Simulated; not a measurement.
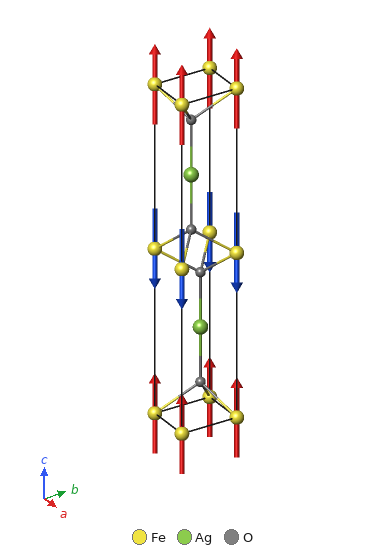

Drawn in the ball-and-stick manner and seen slightly off an axis. The box is the simulation cell; atoms on or close to its faces, edges and corners are drawn wherever they repeat. Arrows are the site magnetic moments above 0.25 μB (those induced on non-metal atoms are left out); longer means larger, and red and blue are up and down (without spin-orbit coupling the axis itself is arbitrary).

This is the lowest state found for FeAgO2. Results below were computed with DFT, PAW plane waves, r2SCAN; the settings were wavefunction cutoff 500 eV, a 9×9×2 mesh of k-points, Methfessel-Paxton smearing of 0.18 eV, collinear spins.

> Describe the spin arrangement.

Antiferromagnetic (within this cell). Site moments: 1 Fe +3.9 μB and 1 Fe −3.9 μB. The net spin moment of the whole cell is 0.0 μB.

Where the cell comes from: a structure as deposited in the Crystallography Open Database, scaled to 99.6 % of the listed volume. No relaxation was applied. It was run through an electronic-structure code as a DFT input.

Time and hardware: the run behind this (8 atoms in its input) took 6.7 min (wall time) on one thread (processor not recorded). The program was a development build.
